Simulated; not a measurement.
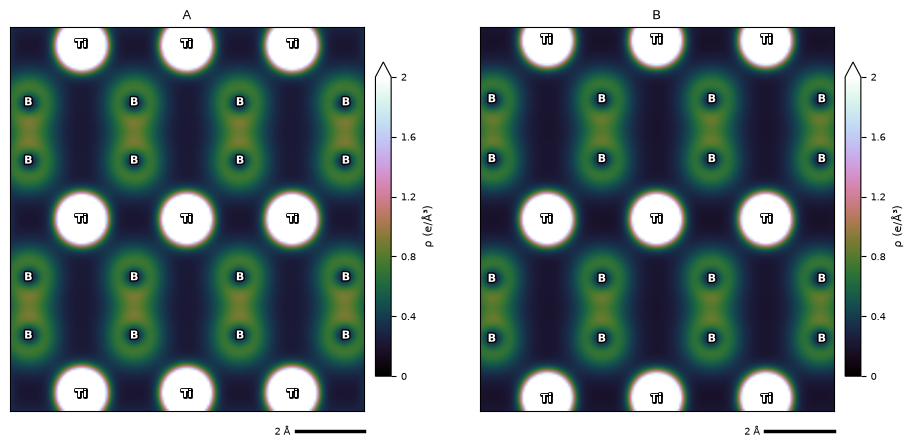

TiB2. The valence pseudo-density of two cells that differ in size and shape, on the (110) plane of each (indices in the axes of the calculation cell), at one length scale and on one colour scale; one has 7.9 and the other 8.6 Å³ an atom.

Space group P6/mmm; computed without spin polarisation.

Computed with DFT PBEsol, scalar-relativistic, plane waves, PAW.

The larger cell:

```
Ti B
1.0
     3.04284    0.00000    0.00000
    -1.52142    2.63518    0.00000
     0.00000    0.00000    3.22631
Ti B
1 2
Direct
  0.00000 0.00000 0.00000
  0.33333 0.66667 0.50000
  0.66667 0.33333 0.50000
```

The smaller cell: a = 2.963 Å, b = 2.963 Å, c = 3.105 Å, α = 90.00°, β = 90.00°, γ = 120.00°.

**Which panel shows the smaller cell, and what does the compression change?**

Panel A is the smaller cell, by 9 % in volume. From the larger cell to the smaller, the shortest Ti–B contact goes from 2.39 to 2.31 Å, and the density at its midpoint from 0.33 to 0.38 e/Å³; B–B goes from 1.76 to 1.71 Å, and the density at its midpoint from 0.8 to 0.87 e/Å³; the pressure goes from −7 to 18 GPa.

Of two timed runs behind this (PBEsol fixed-volume relaxation; inputs of 3 atoms), the shorter took 42 s of wall time and the longer 43 s, on one thread of AMD EPYC (Zen 3). The hosts were shared, so the times are rough. The program was a development build.
